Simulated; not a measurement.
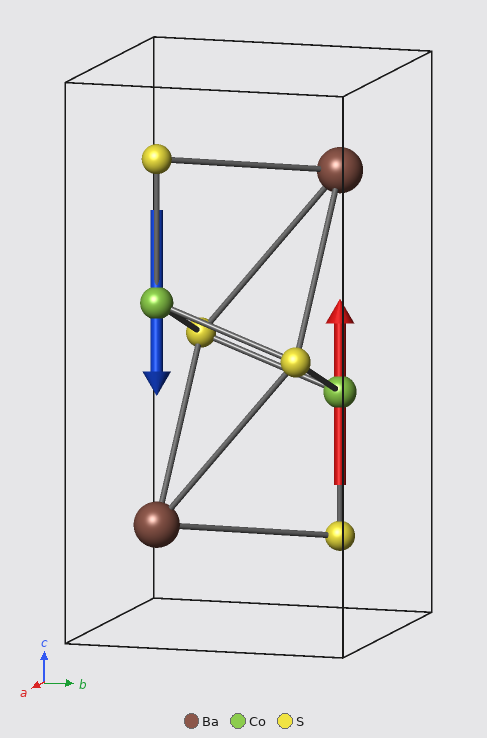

The crystal in a ball-and-stick representation, seen slightly off an axis. Atoms at the boundary of the simulation cell (the box) are drawn once for each face, edge or corner they touch. Arrows are the site magnetic moments above 0.25 μB (those induced on non-metal atoms are left out); longer means larger, and red and blue are up and down (without spin-orbit coupling the axis itself is arbitrary).

This is the lowest state found for BaCoS2. Method used: DFT, PAW plane waves, r2SCAN. It ran with plane-wave cutoff 500 eV, 5×5×3 k-mesh, Fermi-Dirac smearing of 0.1 eV, collinear spins.

### Name the magnetic order and give the moments.

Antiferromagnetic (within this cell). Site moments: 1 Co +2.2 μB and 1 Co −2.2 μB. The net spin moment of the whole cell is 0.0 μB.

The picture shows a structure as deposited in the Crystallography Open Database; the geometry isn't optimised. It was the input of a calculation with the program.

Cost: the run behind this (8 atoms in its input) needed 4.4 min of wall time on one thread (processor not recorded). The program was a development build.
